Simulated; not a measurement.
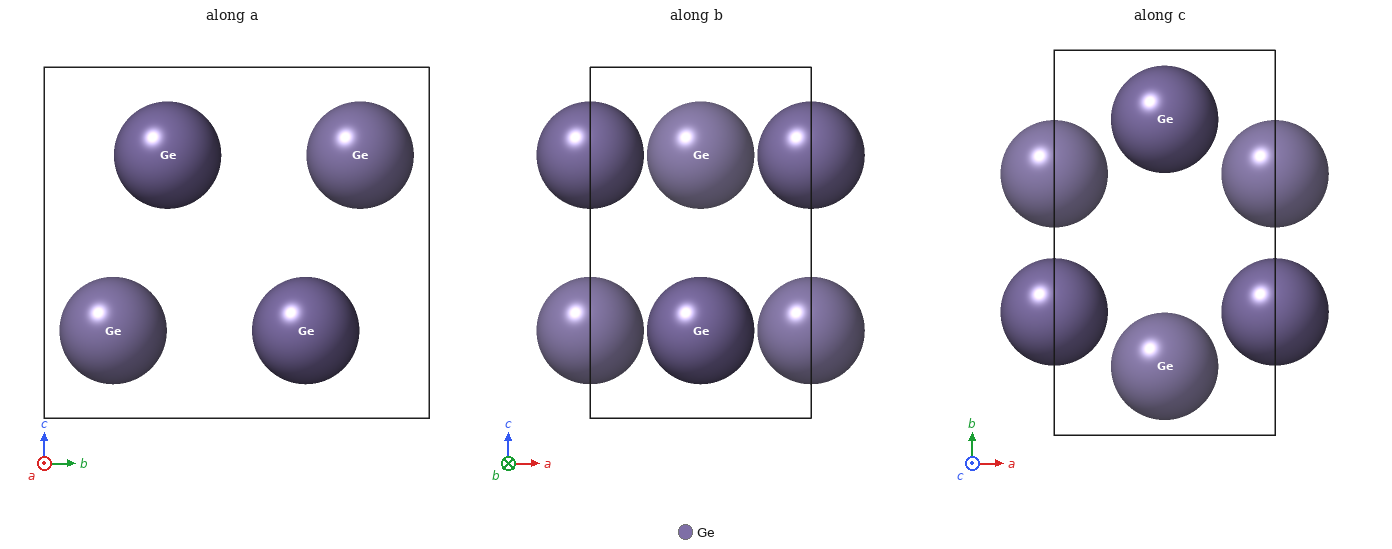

View along the a axis, along the b axis and along the c axis, drawn as a spheres-only model. The parallelepiped is the conventional unit cell.

**How many atoms does the box hold, once sharing is allowed for?**

4 (germanium), counting shared atoms by their share.

**What kind of lattice is this?**

Base-centred orthorhombic.

**Name the space group.**

Cmcm (No. 63), with Ge on 4c.

Origin of the cell: a structure listed in the Materials Project. It was relaxed with DFT PBEsol, scalar-relativistic, plane waves, PAW under a constraint or pressure on the cell, so some stress remains.

Time and hardware: the PBEsol cell relaxation behind this (2 atoms in its input) took 11 s of wall time on one thread (processor not recorded). The program was a development build.
